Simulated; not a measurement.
Zr3O and related structures: several calculations on one system

## 1. Relaxation

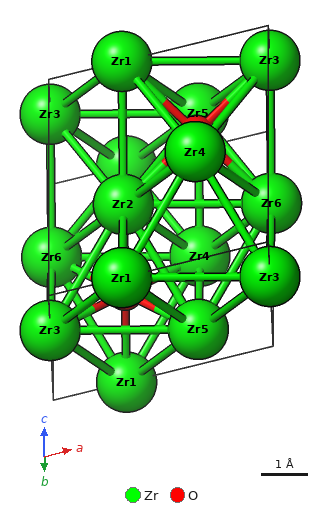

Starting structure of crystalline Zr3O (set up in P6_322). The picture is a ball-and-stick view of the cell of the calculation, seen from a free direction.

Method: DFT PBE, scalar-relativistic, plane waves, PAW.

Input
```yaml
crystal:
  lattice:
    - [5.6172009101, 0.0, 0.0]
    - [-2.8086004551, 4.8646386863, 0.0]
    - [0.0, 0.0, 5.185]
  atoms:
    - { symbol: Zr, position: [0.3333, 0.0, 0.0] }
    - { symbol: Zr, position: [0.3333, 0.3333, 0.5] }
    - { symbol: Zr, position: [0.0, 0.3333, 0.0] }
    - { symbol: Zr, position: [0.6667, 0.0, 0.5] }
    - { symbol: Zr, position: [0.6667, 0.6667, 0.0] }
    - { symbol: Zr, position: [0.0, 0.6667, 0.5] }
    - { symbol: O, position: [0.3333333333, 0.6666666667, 0.25] }
    - { symbol: O, position: [0.6666666667, 0.3333333333, 0.75] }
basis:
  ecutwfc: 420
kpoints:
  mp_grid: { grid: [6, 6, 8] }
hamiltonian:
  xc: pbe
scf:
  occupations: { method: gaussian, width: 0.1 }
output:
  forces: true
  stress: true
  eigenvalues: true
relax:
  adjacent_minimum: "off"
  f_tol: 0.005
  max_steps: 80
  cell: { stress_tol: 0.05 }
```

Launched with:
```bash
dft run input.yaml --threads 4 --pin off --max-ram 10240MiB --backend cpu --events-out ev --progress --plain --runs-dir out
```

### What does the optimiser find from here?

The largest moves relative to the cell, 0.034 Å, are those of Zr1, Zr2, Zr3, Zr4, Zr5 and Zr6. Zr6 goes along −b. O stays in place. The volume changes by +1.8 %, with a = b 5.617 → 5.650 Å (+0.6 %), c 5.185 → 5.215 Å (+0.6 %). Some distances before and after: Zr1–Zr3 3.243 → 3.321 Å, Zr1–Zr2 3.198 → 3.237 Å, Zr1–Zr4 3.198 → 3.177 Å, Zr1–Zr3 (another image) 3.243 → 3.233 Å. The space group stays P6_322 (No. 182). After 3 accepted moves (5 points after the start) the energy has fallen by 7.6 meV per atom. The largest force component goes from 0.47 to 0.00014 eV/Å. Pressure: 1.87 GPa at the start and 0.03 GPa at the end. The line search rejected the trial step at point 1 of the run, counted from 0. At 1 point the geometry stayed and the basis and grid were re-selected for the new cell (energy shift of 0.4 meV per atom at most each time). Cost: 25 s on 4 threads of Intel(R) Xeon(R) Platinum 8488C (Sapphire Rapids) (shared host), peak memory 0.65 GiB.

History of the run:

```
step  E − E(0), meV/atom  largest force component, eV/Å  pressure, GPa  volume, Å³/atom                      note
   0                0.00                         0.4650           1.87           17.710                          
   1              102.63                         0.9866          -5.35           19.569                  rejected
   2               -3.66                         0.3096          -0.56           18.181                          
   3               -7.21                         0.0063           0.01           18.022                          
   4               -7.21                         0.0000           0.00           18.025                          
   5               -7.59                         0.0001           0.03           18.025  same geometry, new basis
```

## 2. Relaxation

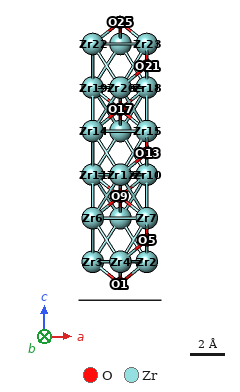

A slab of composition Zr$_{18}$O$_{7}$ (cut from the P6_322 phase), before the relaxation. Style: ball-and-stick. Shown: the cell of the calculation, outlined in the plane, without the vacuum (origin shifted), along the b axis.

Case: (0 0 1) slab, atoms relaxed. The slab is the (0 0 1) face of Zr3O.

These are results of DFT PBE, scalar-relativistic, plane waves, PAW, not measurements.

Input file:
```yaml
crystal:
  lattice:
    - [5.650312604, 0.0, 0.0]
    - [-2.825156302, 4.8933142544, 0.0]
    - [0.0, 0.0, 30.6460554638]
  atoms:
    - { symbol: O, position: [0.3333333333, 0.6666666667, 0.2447297013] }
    - { symbol: Zr, position: [0.6606306426, 0.0, 0.2872747511] }
    - { symbol: Zr, position: [0.0, 0.6606306426, 0.2872747511] }
    - { symbol: Zr, position: [0.3393693574, 0.3393693574, 0.2872747511] }
    - { symbol: O, position: [0.6666666667, 0.3333333333, 0.3298198009] }
    - { symbol: Zr, position: [0.0, 0.3393693574, 0.3723648507] }
    - { symbol: Zr, position: [0.6606306426, 0.6606306426, 0.3723648507] }
    - { symbol: Zr, position: [0.3393693574, 0.0, 0.3723648507] }
    - { symbol: O, position: [0.3333333333, 0.6666666667, 0.4149099004] }
    - { symbol: Zr, position: [0.6606306426, 0.0, 0.4574549502] }
    - { symbol: Zr, position: [0.0, 0.6606306426, 0.4574549502] }
    - { symbol: Zr, position: [0.3393693574, 0.3393693574, 0.4574549502] }
    - { symbol: O, position: [0.6666666667, 0.3333333333, 0.5] }
    - { symbol: Zr, position: [0.0, 0.3393693574, 0.5425450498] }
    - { symbol: Zr, position: [0.6606306426, 0.6606306426, 0.5425450498] }
    - { symbol: Zr, position: [0.3393693574, 0.0, 0.5425450498] }
    - { symbol: O, position: [0.3333333333, 0.6666666667, 0.5850900996] }
    - { symbol: Zr, position: [0.6606306426, 0.0, 0.6276351493] }
    - { symbol: Zr, position: [0.0, 0.6606306426, 0.6276351493] }
    - { symbol: Zr, position: [0.3393693574, 0.3393693574, 0.6276351493] }
    - { symbol: O, position: [0.6666666667, 0.3333333333, 0.6701801991] }
    - { symbol: Zr, position: [0.0, 0.3393693574, 0.7127252489] }
    - { symbol: Zr, position: [0.6606306426, 0.6606306426, 0.7127252489] }
    - { symbol: Zr, position: [0.3393693574, 0.0, 0.7127252489] }
    - { symbol: O, position: [0.3333333333, 0.6666666667, 0.7552702987] }
basis:
  ecutwfc: 420
kpoints:
  mp_grid: { grid: [6, 6, 1] }
hamiltonian:
  xc: pbe
scf:
  occupations: { method: gaussian, width: 0.1 }
output:
  forces: true
  eigenvalues: true
  write_density: true
  write_potential: true
  elf: true
  volumetric_format: npy
relax:
  adjacent_minimum: "off"
  f_tol: 0.02
  max_steps: 60
efield:
  axis: 3
  dipole_correction: true
  ramp_width: 0.04
```

Command:
```bash
dft run input.yaml --threads 4 --pin off --max-ram 10240MiB --backend cpu --events-out ev --progress --plain --runs-dir out
```

Q: Where does the relaxation end?

A: The largest moves, 0.36 Å, are those of O1 and O25. O25 goes along the normal (−c). Largest moves by element: O 0.36 Å, Zr 0.06 Å. The cell doesn't change. Some distances before and after: O1–Zr2 2.277 → 2.078 Å, Zr18–Zr24 3.177 → 3.100 Å, Zr22–Zr23 3.233 → 3.169 Å, Zr18–Zr23 3.237 → 3.173 Å. Bond angles that change, for instance: Zr2–O1–Zr3 90.5° → 99.4°, Zr18–O21–Zr24 88.5° → 86.3°, Zr18–O21–Zr19 90.5° → 92.5°. Over 5 accepted moves (6 points after the start) the energy falls by 1.325 eV per cell of the calculation. Largest force component: 3.1 eV/Å at the start, 0.0097 eV/Å at the end. 1 step only repeated the SCF at the same geometry.

History of the run:

```tsv
step	E − E(0), meV/atom	largest force component, eV/Å	note
0	0.00	3.0652	
1	-46.31	0.8401	
2	-48.26	0.5774	
3	-52.73	0.0773	
4	-52.86	0.1747	
5	-52.99	0.0097	
6	-52.99	0.0097	same geometry, SCF repeated
```

The end point in the same view:

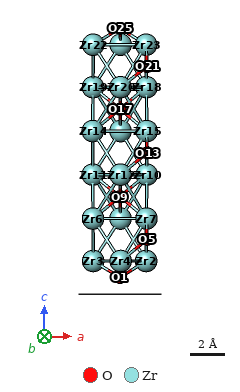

## 3. A change

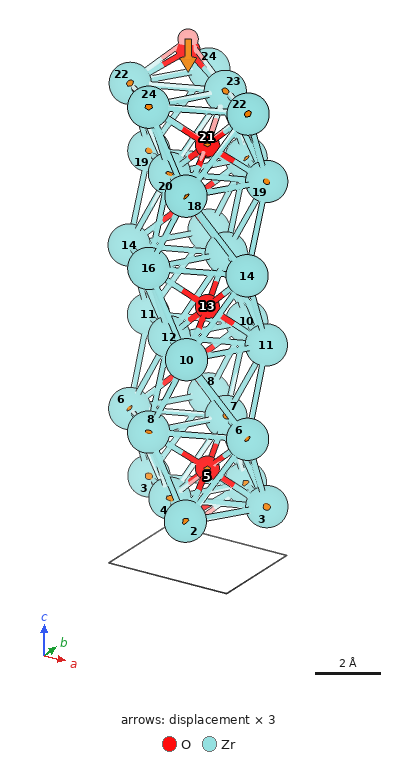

A (0 0 1) slab of Zr$_{3}$O as cut from the relaxed bulk, drawn pale, and a changed version of it, drawn solid. The orange arrows show how the atoms are displaced, magnified 3 times. Style: ball-and-stick. Shown: the cell of the calculation, outlined in the plane, without the vacuum, slightly off an axis.

Computed with DFT PBE, scalar-relativistic, plane waves, PAW. (plane-wave cutoff 420 eV; occupations gaussian; smearing width 0.1 eV; no spin polarisation) The k-mesh is chosen for each cell (6×6×7, 6×6×1).

### What was done to the structure, and with what result?

The atoms of the slab are relaxed at the bulk's in-plane cell. The slab isn't stoichiometric; relaxing it gains 0.384 J/m². The top spacing, between the O and Zr3 planes, goes from 1.30 to 0.99 Å (−24.4 %), the bottom one (O to Zr3) from 1.30 to 0.99 Å (−24.4 %). The work function of the top face goes from 4.39 to 3.86 eV. The cell doesn't change. The largest moves relative to the layer's centre, 0.36 Å, are those of O atoms. Largest moves by element: O 0.36 Å, Zr 0.06 Å. Some distances before and after: O–Zr 2.277 → 2.078 to 2.282 Å, Zr–Zr 3.177 → 3.100 to 3.188 Å, Zr–Zr 3.235 → 3.169 to 3.267 Å, Zr–Zr 3.321 → 3.325 to 3.371 Å.
